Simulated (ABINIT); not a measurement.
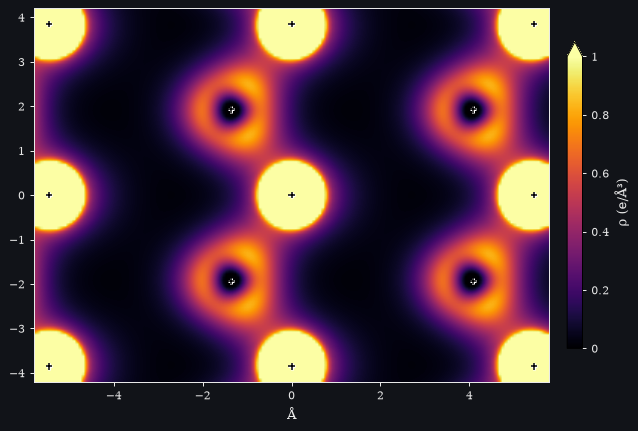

The valence pseudo-density on a plane through atoms (crosses mark nuclei in the plane).

The calculation used ABINIT, Kohn-Sham DFT of a periodic cell, r2SCAN, JTH PAW PBE v2.0.

Candidates:
A. HfS2, a = 3.64 Å, b = 3.64 Å, c = 6.06 Å, α = 90.00°, β = 90.00°, γ = 120.00°. Space group P-3m1; a structure from a database of computed crystals, not necessarily the ambient phase.
B. GaP, a = 5.45 Å, b = 5.45 Å, c = 5.45 Å, α = 90.00°, β = 90.00°, γ = 90.00°. Space group F-43m.

Question: Which system is this?

Answer: Candidate B: GaP on the (101) plane of the conventional cell, which holds Ga and P. Ga–P (2.36 Å): ρ is about 0.56 e/Å³ halfway.

Timing: of two timed runs behind this (r2SCAN single point; inputs of 2 to 3 atoms), the shorter took 45 s of wall time and the longer 70 s, on one thread of Arm Neoverse V1. The hosts were shared with other jobs, which can slow a run.
